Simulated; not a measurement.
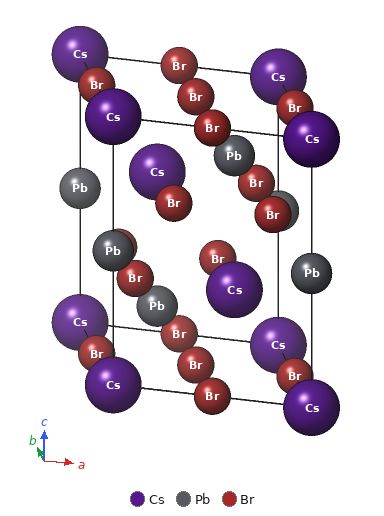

The image is a spheres-only drawing of a crystal, viewed from a general direction. The conventional unit cell is outlined; an atom on or near a face, edge or corner is repeated at each equivalent position. Cell: a = 8.091 Å, b = 8.091 Å, c = 10.702 Å, α = 90.00°, β = 90.00°, γ = 120.00°.

Describe the arrangement of the atoms.

The formula is CsPbBr$_{3}$. It belongs to space group R-3m (No. 166) and has a rhombohedral (trigonal R) lattice. The cell has 15 atoms, namely 3 Cs, 3 Pb, 9 Br. About every Cs there are twelve Br in a cuboctahedral arrangement at about 4.0 to 4.3 Å. Pb is linked to six Br in an octahedral arrangement at about 2.9 Å. The neighbours of Br are four Cs and two Pb in a distorted octahedral arrangement (about 4.0 to 4.3 Å to Cs, 2.9 Å to Pb).

The structure was taken from a structure as deposited in the Crystallography Open Database. The cell was then strained or its atoms displaced on purpose. It went into a calculation with the program.

A run of the PBE single point behind this (5 atoms in its input) took 13 s (wall time) on one thread of Arm Neoverse V1, with a peak memory of 0.47 GiB. The host was shared, so the time is rough. The program was a development build.
